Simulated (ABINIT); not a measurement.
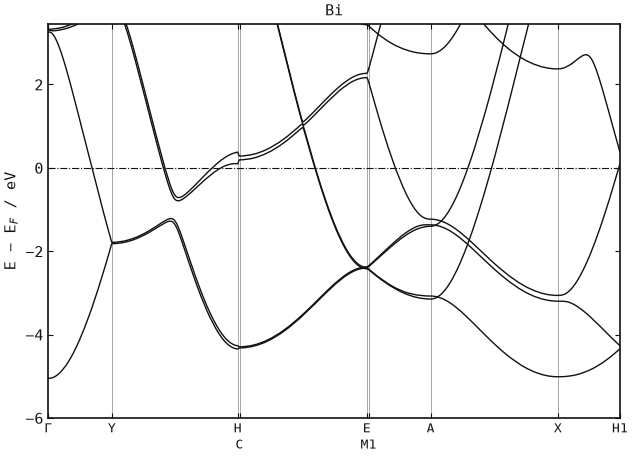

Band structure of Bi, space group P2/m, 2 atoms in the cell (a = 3.24 Å, b = 3.22 Å, c = 6.44 Å, α = 90.00°, β = 90.72°, γ = 90.00°). ABINIT 10.8.3 (patched build); PBEsol, PseudoDojo NC SR PBEsol v0.4.1 standard, no spin polarisation, no spin-orbit coupling, 8×8×4 k mesh, 898 eV cutoff, Fermi-Dirac smearing of 0.05 eV. Energies are counted from the Fermi level. The path runs straight from each named point to the next.

A metal: 4 bands cross the Fermi level along this path. At M1 the nearest levels lie 2.35 eV below and 2.07 eV above the Fermi level.

Spin-orbit coupling is left out, which matters for Bi. The k mesh is thin for a metal, so its Fermi level is uncertain. This isn't the form of Bi at room conditions, which is rhombohedral. In reduced coordinates of the cell that was run, Y is (0, 0, 0.5), H is (−0.497, 0, 0.512), C is (−0.5, 0, 0.5), E is (−0.5, 0.5, 0.5), M1 is (−0.503, 0.5, 0.488), A is (−0.5, 0.5, 0), X is (−0.5, 0, 0) and H1 is (−0.503, 0, 0.488).

Cost: the PBEsol band structure behind this (2 atoms in its input) took 31 min of wall time on one thread of Arm Neoverse V2. Command: `abinit run.abi > log 2>&1`. The host was shared, so the time is rough.
